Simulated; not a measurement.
# PrSi2Pd2 (I4/mmm): further runs

The runs below take PrSi2Pd2 through band structure, with PBEsol, RPBE.

Program: an electronic-structure code. These are calculated values, not measurements. Logs are shortened: lines on timing, memory, paths and dates and some standing lists are left out, and cuts for length are marked.

### 1 The structure

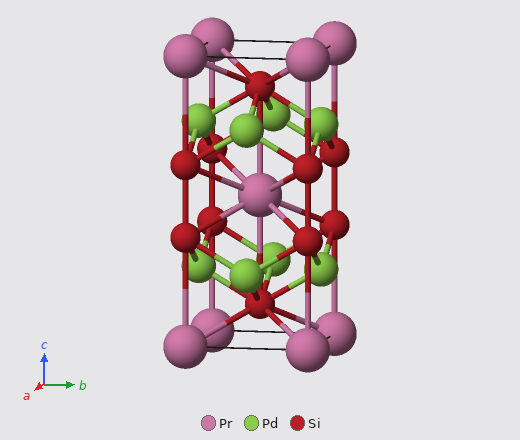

The structure, seen slightly off an axis (praseodymium pink, palladium green, silicon red).

### 2 Band structure, PBEsol, non-collinear spin, ferromagnetic start, spin-orbit coupling

input.yaml reads:

```yaml
crystal:
  lattice:
    - [-2.11, 2.11, 4.9395]
    - [2.11, -2.11, 4.9395]
    - [2.11, 2.11, -4.9395]
  atoms:
    - { symbol: Pr, position: [0.0, 0.0, 0.0], spin: 2.0, spin_axis: [0.0, 0.0, 2.0] }
    - { symbol: Pd, position: [0.25, 0.75, 0.5] }
    - { symbol: Pd, position: [0.75, 0.25, 0.5] }
    - { symbol: Si, position: [0.625, 0.625, 0.0] }
    - { symbol: Si, position: [0.375, 0.375, 0.0] }
hamiltonian:
  xc: pbesol
  pseudopotentials: { kind: paw_fr }
magnetization:
  noncollinear: true
  spin_orbit: true
kpoints:
  mp_grid: { grid: [7, 7, 7] }
  band_path:
    path:
      - [[0.0, 0.0, 0.0], [0.0, 0.0, 0.5], [-0.091236567, 0.091236567, 0.5], [-0.2956182835, 0.2956182835, 0.2956182835], [0.0, 0.0, 0.0], [0.5, 0.5, -0.5], [0.2956182835, 0.7043817165, -0.2956182835], [0.0, 0.5, 0.0], [0.25, 0.25, 0.25], [0.5, 0.5, -0.091236567], [0.5, 0.5, -0.5]]
      - [[0.0, 0.0, 0.5], [0.25, 0.25, 0.25]]
    npoints: 14
scf:
  occupations: { method: fermi_dirac, width: 0.05 }
  n_extra_bands: 12
output:
  forces: true
  stress: true
  eigenvalues: true
  fatbands: true
```

Potentials or basis: built-in PAW.

Run with:

```
dft run input.yaml --threads 2 --pin off --max-ram 5632MiB --backend cpu --events-out ev --progress --plain --runs-dir out
```

Output:

```text
Warning: output.stress: scf.convergence.dr2_threshold = 1e-7 eV (the SCF's general default) is looser than the 5e-10 eV advised for a printed stress (1e-10 eV for each atom of the cell: 5). What an SCF threshold leaves in a stress goes as its square root, and in the free energy as the threshold itself, and one threshold admits the most on a small cell: of the crystals measured, under no hybrid functional and no lock of the moments, on runs that ended without the residual-converged pass, on stresses that held no estimate of that error, the worst erred by over 100 MPa in a component at 1e-7 eV an atom and by under 5 at 1e-10. Set scf.convergence.dr2_threshold to 5e-10 eV or tighter. The threshold is an SCF's pass mark: one that does not reach it within its budget of iterations ends unconverged, or closes short of it on a stop that the run arms, and scf.convergence.dr2_threshold's page says what that costs each kind of run
Warning: RAYON_NUM_THREADS=2 ignored (pool sized by the plan → 2); use --threads N
Pr: projections on atomic orbitals take those of the free atom [Kr 4d10] 4f3 5s2 5p6 5d0 6s2, of charge +0.00 (hamiltonian.pseudopotentials.projection_atoms); the dataset's partial waves leave at most 1.5e-3 of an orbital's norm unspanned inside its sphere
scf.n_extra_bands = 12 over 57 filled bands (N_el = 57.0): the run solves 69 bands
Engine: dft, x86_64-unknown-linux-gnu
Pseudopotentials: kind: paw_fr
Pseudopotential: Pr, paw_fr, valence charge 13, recommended cutoff 420 eV (normal), Pr.paw#standard-fr
Pseudopotential: Pd, paw_fr, valence charge 18, recommended cutoff 420 eV (normal), Pd.paw#standard-fr
Pseudopotential: Si, paw_fr, valence charge 4, recommended cutoff 420 eV (normal), Si.paw#standard-fr
Functional definition: PBEsol
  exchange = pbesol_x
  correlation = pbesol_c
Crystal: 5 atoms, lattice volume = 87.965 Å³
Basis set: ecut = 420 eV, 1685 PW (Γ), exchange–correlation on 80×80×80 points (8 copies of the dense FFT grid, shifted against one another)
Bands: 69, of which v1, the nominal top of the filled ones, is band 57 counted from 1 (56 counted from 0)
Symmetry: 8 space group operations + 8 with time reversal
Magnetic group: BNS 139.537 (UNI 1197), of the structure as read, at distance tolerance 4.4e-5 Å
k-points: 40 of 343 (time reversal used)
Projection manifold: j_resolved (fully-relativistic pseudo-atomic orbitals)
Non-local potential: Pr, projectors of the file, l = 0: 3, l = 1: 4, l = 2: 4, l = 3: 6
Non-local potential: Pd, projectors of the file, l = 0: 2, l = 1: 4, l = 2: 4, l = 3: 2
[... 83 lines left out ...]
  E_local      = -5922.016550  (includes V_loc(G=0)·N_el)
  E_nonlocal   = 545.912558
  E_hartree    = 2472.272904
  E_xc         = -671.686015
  E_vxc        = -767.289707  (∫ρ·V_xc dr)
  E_paw        = -13926.530995  (= ΣΔE_a)
  E_vpaw       = -664.905204  (= ΣTr[D̂ρ^β])
  E_aug_tail   = 0.000407  (compensation charges beyond the density's cutoff)
  E_ewald      = -5869.338900
  E_core_change = 0.968319  (= ΣΔE_core)
  E_smearing   = -0.087781  (= −TS)
  E_closure    = 0.000000  (closes the sum)
  Σ components = -21912.906283   (vs F -21912.906283, Δ=0.00e0)
--- Forces (eV/Å), atoms counted from 1 ---
  atom   1  Pr     0.00000000     0.00000000    -0.00000000
  atom   2  Pd    -0.00000000     0.00000000     0.00000000
  atom   3  Pd     0.00000000    -0.00000000    -0.00000000
  atom   4  Si    -0.00000000     0.00000000    -0.70391811
  atom   5  Si     0.00000000     0.00000000     0.70391811
  max |Σ_I F_I| component: 3.47e-17 eV/Å
--- Stress (GPa, compression-positive) ---
       -1.657046      -0.000000       0.000000
       -0.000000      -1.657046      -0.000000
        0.000000      -0.000000      -2.543202
  P = ⅓ Tr σ = -1.9524 GPa (-19.524 kbar)
--- Band table (eV; the first three rows and the last of 40) ---
  k-point 0: bands = ["-70.1839", "-70.1832", "-70.1717", "-70.1710", "-39.0742", "-39.0738", "-39.0338", "-39.0334", "-34.6138", "-34.6131", "-34.5658", "-34.5654", "-34.5478", "-34.5474", "-34.5193", "-34.5185", "-20.9482", "-20.0960", "-4.8109", "-4.5740", "-2.0410", "-1.8762", "-1.6848", "-1.4041", "4.4311", "4.4510", "7.1019", "7.1037", "8.7271", "8.7541", "9.8606", "9.8645", "9.9205", "9.9334", "10.0023", "10.0136", "11.3893", "11.3958", "11.5467", "11.5528", "11.8155", "11.8558", "12.1751", "12.2291", "12.2957", "12.2976", "12.6512", "12.6734", "13.3135", "13.3187", "13.3570", "13.4197", "13.4699", "13.5366", "14.2949", "14.4954", "14.5074", "14.7054", "14.7233", "14.7618", "15.0515", "15.3141", "15.3328", "15.5197", "15.6411", "15.9977", "16.1859", "16.1861", "16.2806"]
  k-point 1: bands = ["-70.1827", "-70.1820", "-70.1729", "-70.1721", "-39.0705", "-39.0701", "-39.0377", "-39.0373", "-34.6062", "-34.6054", "-34.5633", "-34.5629", "-34.5513", "-34.5510", "-34.5267", "-34.5260", "-20.9441", "-20.0915", "-4.8327", "-4.5884", "-2.0964", "-1.8971", "-1.6932", "-1.4656", "4.7884", "4.8147", "7.2015", "7.2037", "9.0001", "9.0258", "9.6131", "9.6277", "10.1566", "10.1655", "10.1694", "10.1809", "10.9135", "10.9207", "11.2540", "11.2661", "11.6882", "11.7144", "11.9669", "11.9728", "12.1458", "12.1566", "12.4549", "12.4717", "12.5650", "12.5677", "13.7483", "13.8317", "14.0287", "14.0656", "14.1116", "14.2823", "14.5395", "14.7433", "14.7895", "14.7908", "15.0469", "15.1188", "15.2942", "15.3343", "15.5925", "15.8582", "16.0485", "16.1540", "16.1874"]
  k-point 2: bands = ["-70.1801", "-70.1794", "-70.1754", "-70.1747", "-39.0622", "-39.0618", "-39.0465", "-39.0461", "-34.5969", "-34.5964", "-34.5716", "-34.5715", "-34.5491", "-34.5490", "-34.5305", "-34.5303", "-20.9352", "-20.0817", "-4.8769", "-4.6177", "-2.1984", "-1.9335", "-1.7059", "-1.5757", "5.4738", "5.5004", "7.4122", "7.4156", "8.9219", "8.9421", "10.0085", "10.0171", "10.0792", "10.0939", "10.5020", "10.5045", "10.6600", "10.6651", "10.6982", "10.7128", "11.4085", "11.4276", "11.6254", "11.6266", "11.8255", "11.8260", "12.0534", "12.0769", "12.4602", "12.4967", "13.8147", "13.8893", "13.9703", "14.0607", "14.1422", "14.1704", "14.6148", "14.7280", "14.7460", "14.7715", "14.7735", "15.0771", "15.1402", "15.2576", "15.2968", "16.0033", "16.0694", "16.0788", "16.1653"]
  k-point 39: bands = ["-70.1833", "-70.1826", "-70.1723", "-70.1716", "-39.0723", "-39.0718", "-39.0359", "-39.0355", "-34.6093", "-34.6086", "-34.5649", "-34.5645", "-34.5489", "-34.5485", "-34.5241", "-34.5234", "-20.9444", "-20.0918", "-4.8284", "-4.5970", "-2.0636", "-1.9315", "-1.7528", "-1.4266", "5.5933", "5.6115", "6.0397", "6.0670", "9.1410", "9.1690", "9.7706", "9.7785", "9.8900", "9.8984", "10.0169", "10.0242", "10.7452", "10.7646", "11.0001", "11.0340", "11.1440", "11.1466", "11.4282", "11.4463", "12.1438", "12.1455", "12.7684", "12.7832", "13.0517", "13.1021", "14.1757", "14.2912", "14.5728", "14.7029", "14.7223", "14.9423", "15.0770", "15.2223", "15.4473", "15.4820", "15.6920", "15.8134", "15.9863", "16.0785", "16.1543", "16.1856", "16.1995", "16.4029", "16.4447"]
```

Run time: 5.9 min. Hardware: 2 threads of Intel Xeon Platinum 8259CL at 2.50GHz (Skylake/Cascade Lake), shared host; peak memory 1.3 GiB.

Results:

```yaml
Free_energy: -21912.9063 eV
Pressure: -2.0 GPa
Band_gap_on_the_k_mesh: none (metal or under the smearing width)
Net_moment: 1.93 μB per cell
Absolute_moment: 2.03 μB per cell
```

Levels at the corners of the path, in eV from the Fermi level:
```tsv
point	band 56	band 57	band 58	band 59	band 60	band 61
Γ	-0.28	-0.27	-0.07	-0.05	-0.01	0.28
X	-0.64	-0.63	-0.61	-0.09	-0.02	-0.02
Y	-0.64	-0.36	-0.29	-0.07	-0.01	0.04
S	-0.03	0.10	0.24	0.29	0.40	0.55
Γ	-0.28	-0.27	-0.07	-0.05	-0.01	0.28
Z	0.21	0.32	0.56	0.66	0.67	0.74
S1	-0.03	0.10	0.24	0.29	0.40	0.55
N	-0.05	0.01	0.25	0.29	0.46	0.54
P	-0.63	-0.63	-0.61	-0.05	-0.02	-0.02
Y1	-0.64	-0.36	-0.29	-0.07	-0.01	0.04
Z	0.21	0.32	0.56	0.66	0.67	0.74
X	-0.64	-0.63	-0.61	-0.09	-0.02	-0.02
P	-0.63	-0.63	-0.61	-0.05	-0.02	-0.02
```

Moments on the atoms (μB; x, y, z):
```
Pr  0.00 0.00 1.72
Pd  0.00 0.00 0.00
Pd  0.00 0.00 0.00
Si  0.00 0.00 0.00
Si  0.00 0.00 0.00
```

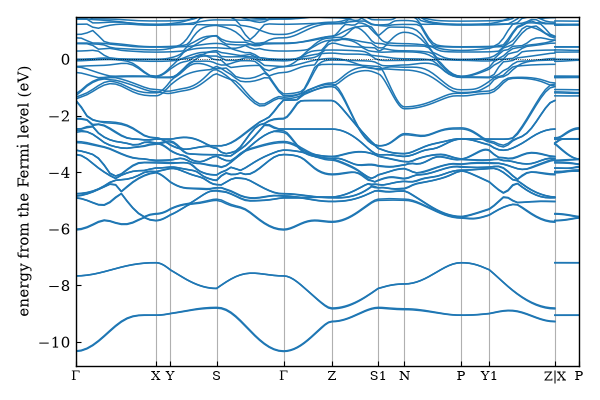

Bands along the path. Deeper bands lie below the picture.

Caveat: the magnetic or orbital state may not be the lowest; the cell's inner coordinates are idealised or old, which leaves forces on the atoms; without U or exact exchange the open f shell lies at the Fermi level, which spoils levels, moments and volumes; the PAW data sets come from PBE, with cores solved anew for the run's functional, which leaves a small shift of forces and pressure; the thresholds are loose for stress.

(Continued in part 2 of 2.)
